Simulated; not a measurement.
**Al$_{2}$O$_{3}$: density, localisation and related maps**

Input file:

```
crystal:
  lattice:
    - [2.9963160491, 0.0, 0.0]
    - [-1.4981580246, 2.5948858163, 0.0]
    - [0.0, 0.0, 7.4489467441]
  atoms:
    - { symbol: Al, position: [0.0, 0.0, 0.2752945179] }
    - { symbol: Al, position: [0.0, 0.0, 0.7247054821] }
    - { symbol: O, position: [0.3333333333, 0.6666666667, 0.1953369158] }
    - { symbol: O, position: [0.6666666667, 0.3333333333, 0.8046630842] }
    - { symbol: O, position: [0.0, 0.0, 0.5] }
basis:
  ecutwfc: 420
kpoints:
  mp_grid: { grid: [12, 12, 4] }
hamiltonian:
  xc: pbe
  dispersion: d3bj
scf:
  occupations: { method: gaussian, width: 0.05 }
output:
  forces: true
  stress: true
  eigenvalues: true
  write_density: true
  write_potential: true
  elf: true
  volumetric_format: npy
```

Command:

```sh
dft run input.yaml --threads 1 --pin off --max-ram 2560MiB --backend cpu --events-out ev --progress --plain --runs-dir out
```

Below, planes, directions and counts refer to the conventional cell (a = 3.00 Å, b = 3.00 Å, c = 7.45 Å, α = 90.00°, β = 90.00°, γ = 120.00°).

Space group P-3m1; a cell that goes back to a database of computed crystals (as listed there, or changed since), not necessarily the ambient phase.

These are results of DFT PBE+D3(BJ), scalar-relativistic, plane waves, PAW, not measurements.

In a PAW calculation such maps are meaningful between the atoms, not at the nuclei.

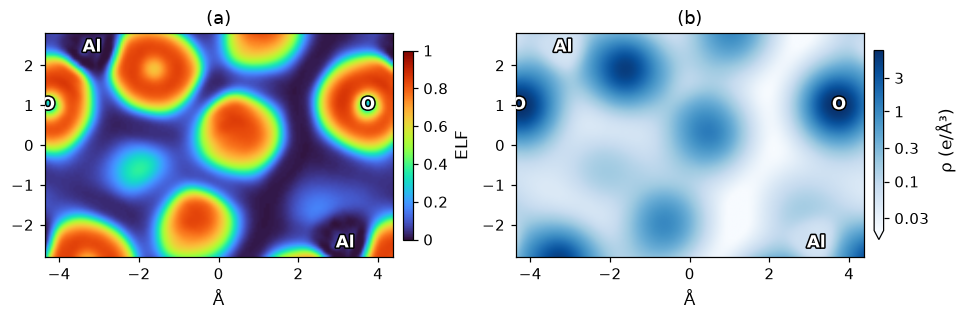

Figure 1. (a) electron localisation function; (b) valence pseudo-density on the (111) plane of the conventional cell.

What does the map show?

The plane passes through Al and O nuclei.
Atoms just off the plane (Al, 0.7 Å away and O, 0.3 Å away) can leave unmarked features too.
Al–O (1.83 Å): ρ is about 0.68 e/Å³ halfway; the ELF peaks at about 0.85 in the valence shell of O, 0.7 Å from its nucleus, and is about 0.85 at the midpoint.
Between the atoms the lowest density in this plane is 0.01 e/Å³.
The ELF also peaks beside O, away from the bonds: lone-pair regions.

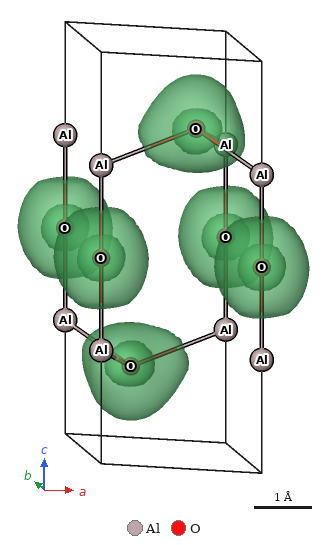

Figure 2. Isosurface of the electron localisation function at 0.75 (green), seen slightly off an axis. Only the valence region is drawn (cores and ρ < 0.01 e/Å³ removed). Sticks mark near contacts.

Where are the electrons localised?

The ELF exceeds this value in three regions on O in which the atom's valence shell and bonds are merged, counted in one cell of 5 atoms. Regions shared between cells count once.


Al–O (1.67 Å): the ELF peaks at about 0.85 in the valence shell of O, 0.6 Å from its nucleus, and is about 0.80 at the midpoint.

Metal or insulator at this level of theory?

It is gapped, with a Kohn–Sham gap of 2.4 eV on the k-point mesh, an upper bound to the gap of this method.

Time and hardware: the PBE+D3(BJ) single point behind this (5 atoms in its input) took 4.7 s of wall time on one thread of Arm Neoverse V2, with a peak memory of 0.33 GiB. The host was shared, and the program was a development build.
